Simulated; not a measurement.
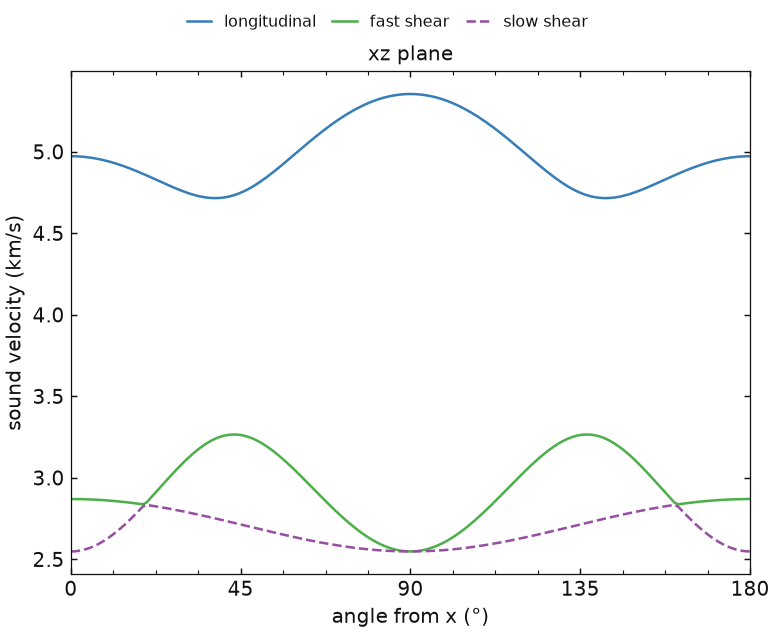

The picture above shows the sound velocities against the direction of travel in the xz plane, from the elastic constants and the density for GaAs, space group P6_3mc (No. 186).

The given structure:
```xyz
4
Lattice="3.9936 0.0000 0.0000 -1.9968 3.4586 0.0000 0.0000 0.0000 6.5861" Properties=species:S:1:pos:R:3 pbc="T T T"
As    1.9968    1.1529    5.7564
As    0.0000    2.3057    2.4633
Ga    1.9968    1.1529    3.2929
Ga    0.0000    2.3057    6.5860
```

Method: plane-wave DFT, no spin polarisation; elastic constants in Voigt order on the axes of the given cell. Level: PBEsol.

k mesh 7×7×4; occupations fixed; potentials built-in PAW; wave cutoff 420 eV; density cutoff 1680 eV; program settings xc grid level 2, xc grid task forces.

How fast does sound travel along the Cartesian axes?

Answer. Along x the longitudinal wave runs at 4.97 km/s and the transverse ones at 2.87 and 2.55 km/s; along y the longitudinal wave runs at 4.97 km/s and the transverse ones at 2.87 and 2.55 km/s; along z the longitudinal wave runs at 5.35 km/s and the transverse ones at 2.55 and 2.55 km/s; along x + y they run at 4.97, 2.87 and 2.55 km/s (density 5.28 g/cm³).

Run time: the PBEsol elastic-constant run behind this (4 atoms in its input) needed 2.4 min of wall time on 2 threads of AMD EPYC 7R43 (Zen 3). Launch command: `dft run input.yaml --threads 2 --pin off --max-ram 5120MiB --backend cpu --events-out ev --progress --plain --runs-dir out`. The host was shared, and the program was a development build.
